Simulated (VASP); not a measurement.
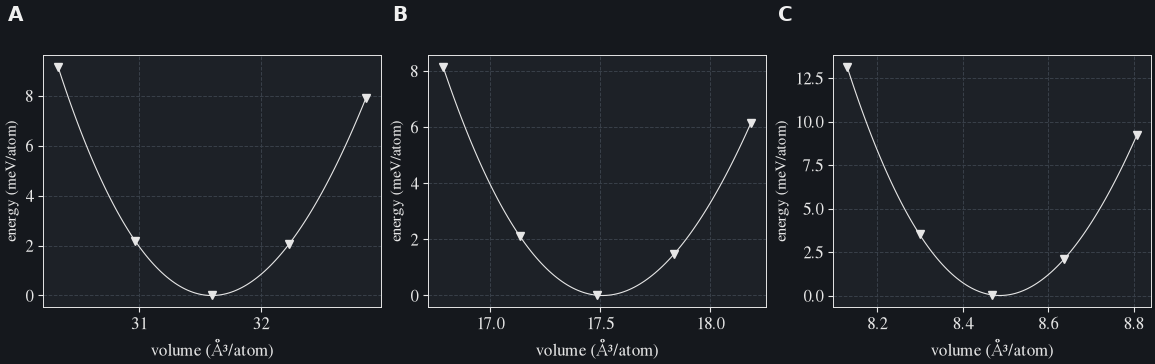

Each panel shows the energy against volume for one of these solids: Al₂O₃, R-3c (No. 167); MgS, Fm-3m (No. 225); Sb, R-3m (No. 166).

Computed with VASP 6.6.1: plane-wave DFT, no spin polarisation; energies at scaled volumes of the given cell, shape and fractions fixed, counted from the fit's minimum, third-order Birch-Murnaghan fit. Level: r2SCAN.

### Match the panels to the solids.

A is Sb (energy from 0.00 meV/atom to 9.15 meV/atom, V0 31.59 Å³/atom, B0 53.8 GPa); B is MgS (energy from 0.01 meV/atom to 8.14 meV/atom, V0 17.51 Å³/atom, B0 80.9 GPa); C is Al₂O₃ (energy from 0.04 meV/atom to 13.14 meV/atom, V0 8.487 Å³/atom, B0 260 GPa).

For Al₂O₃, limits of the calculation: the atomic fractions, and in a volume scan the shape, are frozen while scaling, which makes layered, chain and framework solids too stiff.

For Sb, limits of the calculation: the atomic fractions, and in a volume scan the shape, are frozen while scaling, which makes layered, chain and framework solids too stiff.

Cost: 18 timed runs behind this (r2SCAN equation of state; inputs of 2 to 10 atoms) needed 38 s to 5.8 min of wall time each (median 66 s), on 1 to 4 MPI ranks of Intel Xeon 6975P-C (Granite Rapids) or Intel Xeon Platinum 8488C (Sapphire Rapids). Launch command of the longest: `mpirun -np 4 vasp_std > vasp.out`. The hosts were shared with other jobs.
